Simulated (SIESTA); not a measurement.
**Energy of GaS along an even scaling of the cell**

System: GaS (P6₃/mmc, 8 atoms in the cell).
Method: Kohn-Sham DFT of a periodic cell, LDA, PseudoDojo 0.4 standard, converted to PSML, no spin polarisation (SIESTA 5.4.2).

The 7 runs differ only in the geometry, by an even scaling of the cell at fixed fractional positions. The structure derives from an entry of the Crystallography Open Database.

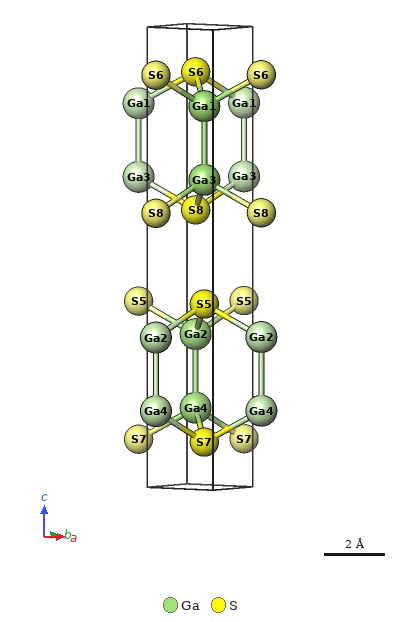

Figure 1. The structure of run 4 (ball-and-stick view of the cell of the calculation, seen at an oblique angle; neighbours outside the cell are drawn fainter; atoms are numbered from 1 in the order of the input). An atom can appear more than once, as a periodic image.

### Input of run 4
```
SystemName                      GaS
SystemLabel                     GaS
NumberOfSpecies                 2
NumberOfAtoms                   8
%block ChemicalSpeciesLabel
  1  31 Ga
  2  16 S
%endblock ChemicalSpeciesLabel

LatticeConstant                 1.0 Ang
%block LatticeVectors
     3.5850000000     0.0000000000     0.0000000000
    -1.7925000000     3.1047010726     0.0000000000
     0.0000000000     0.0000000000    15.5000000000
%endblock LatticeVectors
AtomicCoordinatesFormat         Fractional
%block AtomicCoordinatesAndAtomicSpecies
     0.6666666667     0.3333333333     0.8300000000  1  Ga
     0.3333333333     0.6666666667     0.3300000000  1  Ga
     0.6666666667     0.3333333333     0.6700000000  1  Ga
     0.3333333333     0.6666666667     0.1700000000  1  Ga
     0.6666666667     0.3333333333     0.4000000000  2  S
     0.3333333333     0.6666666667     0.9000000000  2  S
     0.6666666667     0.3333333333     0.1000000000  2  S
     0.3333333333     0.6666666667     0.6000000000  2  S
%endblock AtomicCoordinatesAndAtomicSpecies

%block kgrid.MonkhorstPack
    7   0   0  0.0
    0   7   0  0.0
    0   0   2  0.0
%endblock kgrid.MonkhorstPack
XC.Functional                   LDA
XC.Authors                      PW92
PAO.BasisSize                   DZP
PAO.EnergyShift                 0.003 Ry
Mesh.Cutoff                     800 Ry
OccupationFunction              FD
ElectronicTemperature           0.05 eV
MaxSCFIterations                120
SCF.MustConverge                false
SCF.Mixer.Method                Pulay
SCF.Mixer.Weight                0.25
SCF.Mixer.History               8
SCF.DM.Tolerance                5.0e-05
SCF.H.Tolerance                 1.0e-03 eV
WriteForces                     true
Charge.Mulliken                 end
%block PAO.Basis
  Ga 4
  n=4 0 2
    6.549 0.000
  n=4 1 2
    9.260 0.000
  n=3 2 2
    3.582 0.000
  n=4 2 1
    9.260
%endblock PAO.Basis
```

Command:
```bash
siesta GaS.fdf > GaS.out 2>&1
```

Run 5 differs from it as follows:
```diff
-     3.5850000000     0.0000000000     0.0000000000
-    -1.7925000000     3.1047010726     0.0000000000
-     0.0000000000     0.0000000000    15.5000000000
+     3.6087424138     0.0000000000     0.0000000000
+    -1.8043712069     3.1252626061     0.0000000000
+     0.0000000000     0.0000000000    15.6026519982
```

### Results, with one run withheld

```csv
run,volume per atom (Å³),"free energy per atom, from the lowest run given (meV)",pressure (GPa),gap on the mesh (eV)
1,20.271,3.18,2.07,1.41
2,20.702,0.00,0.34,1.43
3,21.134,1.22,−1.20,1.45
4,21.565,6.36,−2.58,1.48
5,21.996,?,?,?
6,22.428,26.83,−4.92,1.31
7,22.859,41.43,−5.90,1.21
```

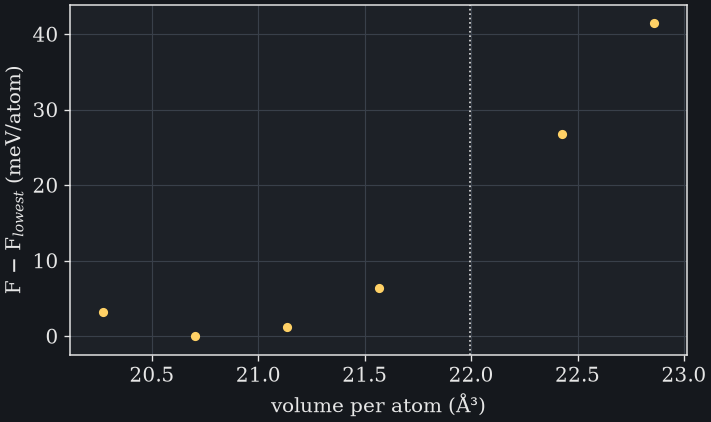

Figure 2. Free energy per atom of the runs given; the dotted line marks run 5.

Fit the runs given and predict run 5.

A cubic polynomial in V^(−2/3) (the Birch–Murnaghan form), fitted to the 6 runs given, misses them by under 0.01 meV per atom. With x = V^(−2/3) − 0.12949 Å⁻², it reads F = 4.781 − 3520 x + 6.3287e+05 x² + 9.8803e+05 x³ (meV per atom). At run 5 it gives 15.01 meV per atom, and the run itself gives 15.02. The slope of the fit gives a pressure −dF/dV of −3.82 GPa there, and the run prints −3.82 GPa. The fit has its minimum at 20.792 Å³ per atom, where V d²F/dV² gives 76.8 GPa. Cell shape and fractional positions are held, so this is the stiffness under even scaling; the relaxed bulk modulus wasn't computed and can be far lower in a crystal of layers, chains or molecules like this one. The gap on the mesh lies between 1.21 eV (run 7) and 1.48 eV (run 4); run 5 has 1.42 eV. These are gaps of this functional on this mesh, which can miss the band edges; they aren't the measured gap.

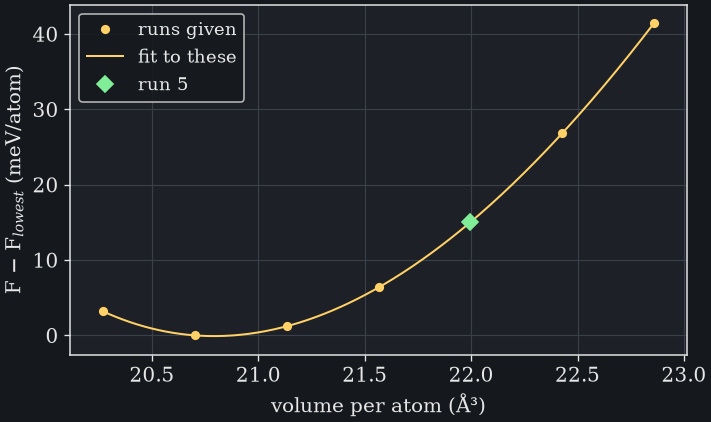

Figure 3. The fit and the withheld run.

### Some lines of the output (run 5)
```
[...]
outcell: Cell volume (Ang**3)        :    175.9709
stepf: Fermi-Dirac step function
siesta: Etot    =     -9516.997804
siesta: FreeEng =     -9516.997804
        iscf     Eharris(eV)        E_KS(eV)     FreeEng(eV)     dDmax    Ef(eV) dHmax(eV)
siesta: E_KS(eV) =            -9518.6516
siesta: E_KS - E_eggbox =     -9518.6516
siesta: Etot    =     -9518.651632
siesta: FreeEng =     -9518.651632
siesta:         Fermi =      -4.595237
siesta: Cell volume =        175.970886 Ang**3
    Orbital volume contribution        =           9.335638 eV
```

Notes: Points of doubt noted for this run: mulliken charges of long orbitals. With a small basis of atomic orbitals these values can differ much from converged plane-wave results.

Timing: 7 timed runs behind this (LDA single point; inputs of 8 atoms) took 4.6 to 6 min of wall time each (median 5.1 min), on one thread of Intel Xeon Platinum 8375C (Ice Lake). The hosts were shared with other jobs.
